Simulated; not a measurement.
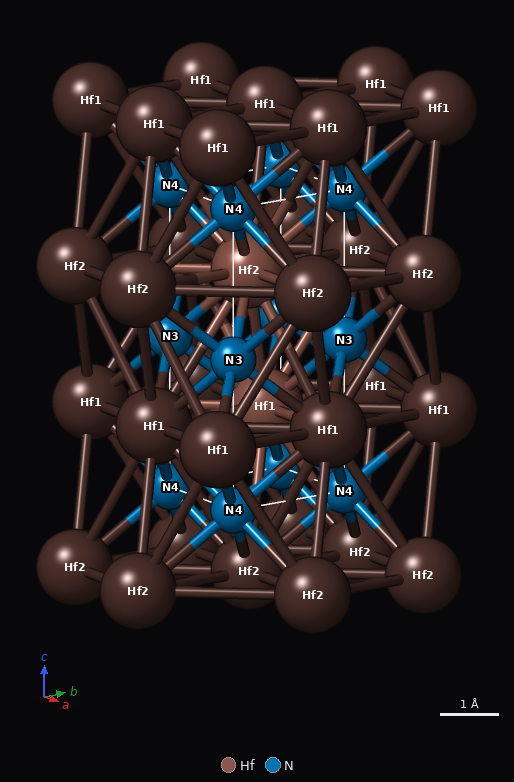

Fig. 1: The structure (ball-and-stick view of the cell of the calculation, seen slightly off an axis; neighbours outside the cell are drawn fainter; atoms are numbered from 1 in the order of the input). An atom can appear more than once, as a periodic image. Near neighbours in the periodic cell (some may lie outside the picture): Hf has 12 Hf at 3.07 to 3.19 Å and 6 N at 2.21 Å; N has 6 Hf at 2.21 Å.

# HfN: a changed input and its effect

System: HfN (P6₃/mmc, 4 atoms in the cell).
Method of run A: Kohn-Sham DFT of a periodic cell, LDA, built-in PAW, no spin polarisation.

The structure derives from a Materials Project entry. Text and figures count atoms from 1; the logs count them from 0 in places.

### Input file, run A
```yaml
crystal:
  lattice:
    - [3.0699327642, 0.0, 0.0]
    - [-1.5349663822, 2.6586397618, 0.0]
    - [0.0, 0.0, 5.3061904127]
  atoms:
    - { symbol: Hf, position: [0.3333333333, 0.6666666667, 0.25] }
    - { symbol: Hf, position: [0.6666666667, 0.3333333333, 0.75] }
    - { symbol: "N", position: [0.0, 0.0, 0.5] }
    - { symbol: "N", position: [0.0, 0.0, 0.0] }
hamiltonian:
  xc: lda
  pseudopotentials: { kind: paw }
kpoints:
  mp_grid: { grid: [10, 10, 5] }
scf:
  occupations: { method: fermi_dirac, width: 0.05 }
output:
  forces: true
  stress: true
  eigenvalues: true
```

Launched with:
```bash
dft run input.yaml --threads 2 --pin off --max-ram 5632MiB --backend cpu --events-out ev --progress --plain --runs-dir out
```

Hardware: 2 threads of Arm Neoverse V1, 112 GiB of memory available, shared host.

### Output, shortened to warnings, some set-up lines, iterations and results (run A)
```
Basis set: ecut = 420 eV, 845 PW (Γ)
Symmetry: 24 space group operations
k-points: 42 of 500
Initial density: superposition of atomic densities (neutral atoms: chi_scale 0, normalization atom), corrected by the library's trained network
[...]
SCF iter   1: F=—  HF=-31709.144025 eV  |F-HF|=—  |Δ(HF+E_count)|=         —  Δρ=8.20e-3  dr2=2.15e-2  ethr=1.77e-3  ⟨swp⟩=5.5  Hψ=5187  notcnv=0  defer=29
SCF iter   2: F=—  HF=-31709.139331 eV  |F-HF|=—  |Δ(HF+E_count)|=   4.69e-3  Δρ=4.04e-3  dr2=4.08e-3  ethr=3.46e-5  ⟨swp⟩=2.3  Hψ=2482  notcnv=0  defer=43
SCF iter   3: F=—  HF=-31709.138766 eV  |F-HF|=—  |Δ(HF+E_count)|=   5.64e-4  Δρ=1.53e-3  dr2=9.01e-4  ethr=6.57e-6  ⟨swp⟩=2.0  Hψ=2242  notcnv=0  defer=43
SCF iter   4: F=—  HF=-31709.138425 eV  |F-HF|=—  |Δ(HF+E_count)|=   3.42e-4  Δρ=6.39e-4  dr2=1.71e-4  ethr=1.45e-6  ⟨swp⟩=2.0  Hψ=2831  notcnv=0  defer=43
SCF iter   5: F=—  HF=-31709.138386 eV  |F-HF|=—  |Δ(HF+E_count)|=   3.92e-5  Δρ=2.29e-4  dr2=2.19e-5  ethr=2.76e-7  ⟨swp⟩=2.0  Hψ=2417  notcnv=0  defer=43
SCF iter   6: F=—  HF=-31709.138375 eV  |F-HF|=—  |Δ(HF+E_count)|=   1.10e-5  Δρ=4.12e-5  dr2=5.58e-7  ethr=3.53e-8  ⟨swp⟩=2.0  Hψ=2772  notcnv=0  defer=43
SCF iter   7: F=-31709.138375 eV  HF=-31709.138375 eV  |F-HF|=5.86e-8  |Δ(HF+E_count)|=   7.45e-8  Δρ=9.43e-6  dr2=3.69e-8  ethr=1.61e-10  ⟨swp⟩=9.8  Hψ=8029  notcnv=0
SCF 1 converged in 7 iterations: F = -31709.138375 eV  dr2 = 3.69e-8
SCF converged after 7 iterations
Free energy (F): -31709.138375 eV
Harris-Foulkes:  -31709.138375 eV  (|F-HF|=5.86e-8)
Internal energy: -31709.127860 eV  (E = F + TS)
E sigma→0 (E₀):  -31709.133117 eV
Entropy (-TS):   -0.010515 eV (-2.629 meV/atom)
Fermi energy:    24.679081 eV
--- Per-component energies (eV) ---
  E_band       = 442.409674
  E_kinetic    = 1123.944981
  E_local      = -9117.646178  (includes V_loc(G=0)·N_el)
  E_nonlocal   = -2369.351801
  E_hartree    = 4357.117930
  E_xc         = -720.371309
  E_vxc        = -693.603164  (∫ρ·V_xc dr)
  E_paw        = -13610.207319  (= ΣΔE_a)
  E_vpaw       = 2784.837005  (= ΣTr[D̂ρ^β])
  E_aug_tail   = 0.000186  (compensation charges beyond the density's cutoff)
  E_ewald      = -11377.688924
  E_core_change = 5.074573  (= ΣΔE_core)
  E_smearing   = -0.010515  (= −TS)
  E_closure    = -0.000000  (closes the sum)
  Σ components = -31709.138375   (vs F -31709.138375, Δ=0.00e0)
--- Forces (eV/Å), atoms counted from 1 ---
  atom   1  Hf     0.00000000    -0.00000000     0.00000000
  atom   2  Hf    -0.00000000     0.00000000     0.00000000
  atom   3  N     -0.00000000    -0.00000000     0.00000000
  atom   4  N      0.00000000    -0.00000000     0.00000000
  max |Σ_I F_I| component: 1.85e-17 eV/Å
--- Stress (GPa, compression-positive) ---
        9.466253       0.000000      -0.000000
        0.000000       9.466253       0.000000
       -0.000000       0.000000       8.899796
  P = ⅓ Tr σ = 9.2774 GPa (92.774 kbar)
```

The input of run B differs as follows (lines with − go, lines with + come):
```diff
-    - [3.0699327642, 0.0, 0.0]
-    - [-1.5349663822, 2.6586397618, 0.0]
-    - [0.0, 0.0, 5.3061904127]
+    - [3.0915527214, 0.0, 0.0]
+    - [-1.5457763607, 2.6773631939, 0.0]
+    - [0.0, 0.0, 5.343559182]
```

How does run B compare with run A?

With the same functional and potentials, run B lies 8.4 meV per atom lower. The pressure goes from 9.28 to 2.54 GPa. The volume per atom goes from 10.83 to 11.06 Å³. The cell is scaled evenly with the atoms at fixed fractional positions, so −ΔP/Δ ln V estimates the bulk modulus midway between the two volumes: about 320 GPa. The number of SCF iterations is the same. The plane waves at Γ go from 845 to 869.

### Output, shortened to warnings, some set-up lines, iterations and results (run B)
```
Basis set: ecut = 420 eV, 869 PW (Γ)
Symmetry: 24 space group operations
k-points: 42 of 500
Initial density: superposition of atomic densities (neutral atoms: chi_scale 0, normalization atom), corrected by the library's trained network
[...]
SCF iter   1: F=—  HF=-31709.177869 eV  |F-HF|=—  |Δ(HF+E_count)|=         —  Δρ=8.11e-3  dr2=2.20e-2  ethr=1.77e-3  ⟨swp⟩=5.3  Hψ=5190  notcnv=0  defer=30
SCF iter   2: F=—  HF=-31709.173161 eV  |F-HF|=—  |Δ(HF+E_count)|=   4.71e-3  Δρ=4.02e-3  dr2=4.29e-3  ethr=3.56e-5  ⟨swp⟩=2.3  Hψ=2510  notcnv=0  defer=44
SCF iter   3: F=—  HF=-31709.172488 eV  |F-HF|=—  |Δ(HF+E_count)|=   6.73e-4  Δρ=1.54e-3  dr2=9.64e-4  ethr=6.93e-6  ⟨swp⟩=2.0  Hψ=2236  notcnv=0  defer=44
SCF iter   4: F=—  HF=-31709.172127 eV  |F-HF|=—  |Δ(HF+E_count)|=   3.61e-4  Δρ=6.37e-4  dr2=1.82e-4  ethr=1.55e-6  ⟨swp⟩=2.0  Hψ=2831  notcnv=0  defer=44
SCF iter   5: F=—  HF=-31709.172077 eV  |F-HF|=—  |Δ(HF+E_count)|=   5.05e-5  Δρ=2.36e-4  dr2=2.38e-5  ethr=2.94e-7  ⟨swp⟩=2.0  Hψ=2435  notcnv=0  defer=44
SCF iter   6: F=—  HF=-31709.172065 eV  |F-HF|=—  |Δ(HF+E_count)|=   1.22e-5  Δρ=4.12e-5  dr2=5.69e-7  ethr=3.84e-8  ⟨swp⟩=2.0  Hψ=2700  notcnv=0  defer=44
SCF iter   7: F=-31709.172065 eV  HF=-31709.172065 eV  |F-HF|=6.60e-8  |Δ(HF+E_count)|=   4.33e-8  Δρ=9.31e-6  dr2=3.77e-8  ethr=1.61e-10  ⟨swp⟩=9.9  Hψ=8010  notcnv=0
SCF 1 converged in 7 iterations: F = -31709.172065 eV  dr2 = 3.77e-8
SCF converged after 7 iterations
Free energy (F): -31709.172065 eV
Harris-Foulkes:  -31709.172065 eV  (|F-HF|=6.60e-8)
Internal energy: -31709.161015 eV  (E = F + TS)
E sigma→0 (E₀):  -31709.166540 eV
Entropy (-TS):   -0.011049 eV (-2.762 meV/atom)
Fermi energy:    24.141176 eV
--- Per-component energies (eV) ---
  E_band       = 407.509594
  E_kinetic    = 1120.236720
  E_local      = -9238.497048  (includes V_loc(G=0)·N_el)
  E_nonlocal   = -2369.956759
  E_hartree    = 4400.532378
  E_xc         = -719.192537
  E_vxc        = -692.083144  (∫ρ·V_xc dr)
  E_paw        = -13609.236466  (= ΣΔE_a)
  E_vpaw       = 2786.750705  (= ΣTr[D̂ρ^β])
  E_aug_tail   = 0.000186  (compensation charges beyond the density's cutoff)
  E_ewald      = -11298.122063
  E_core_change = 5.074573  (= ΣΔE_core)
  E_smearing   = -0.011049  (= −TS)
  E_closure    = -0.000000  (closes the sum)
  Σ components = -31709.172065   (vs F -31709.172065, Δ=0.00e0)
--- Forces (eV/Å), atoms counted from 1 ---
  atom   1  Hf     0.00000000    -0.00000000     0.00000000
  atom   2  Hf     0.00000000     0.00000000     0.00000000
  atom   3  N      0.00000000     0.00000000     0.00000000
  atom   4  N      0.00000000     0.00000000    -0.00000000
  max |Σ_I F_I| component: 1.85e-17 eV/Å
--- Stress (GPa, compression-positive) ---
        2.756336       0.000000       0.000000
        0.000000       2.756336       0.000000
        0.000000       0.000000       2.107923
  P = ⅓ Tr σ = 2.5402 GPa (25.402 kbar)
```

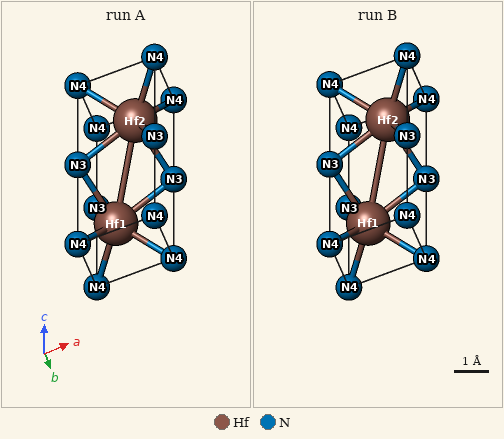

Fig. 2: The two input geometries at one scale (ball-and-stick view of the cell of the calculation, seen at an oblique angle). The atoms keep their places relative to the cell (all moves are under 0.005 Å). The drawn cell changes as follows: a = b 3.070 → 3.092 Å (+0.7 %), c 5.306 → 5.344 Å (+0.7 %); the volume changes by +2.1 %. Among the contacts that change: Hf1–Hf2 3.191 → 3.213 Å, Hf1–Hf1 3.070 → 3.092 Å, Hf1–N3 2.214 → 2.229 Å.

### The two runs side by side

| quantity | run A | run B |
| --- | --- | --- |
| outcome | converged | converged |
| free energy per atom (eV) | −7927.2846 | −7927.2930 |
| energy per atom, smearing taken to zero (eV) | −7927.2833 | −7927.2916 |
| gap on the mesh (eV) | 0.00 | 0.00 |
| pressure (GPa) | 9.28 | 2.54 |
| volume per atom (Å³) | 10.83 | 11.06 |
| largest force (eV/Å) | 0.000 | 0.000 |
| SCF iterations | 7 | 7 |
| irreducible k-points | 42 | 42 |
| plane waves at Γ | 845 | 869 |
| wall time (shared host) | 3 s | 2.5 s |

For both runs: Spin–orbit coupling is left out, which matters for Hf. For run A: The cell is under a pressure of 9.3 GPa at this level, so it is not at its volume of zero pressure.
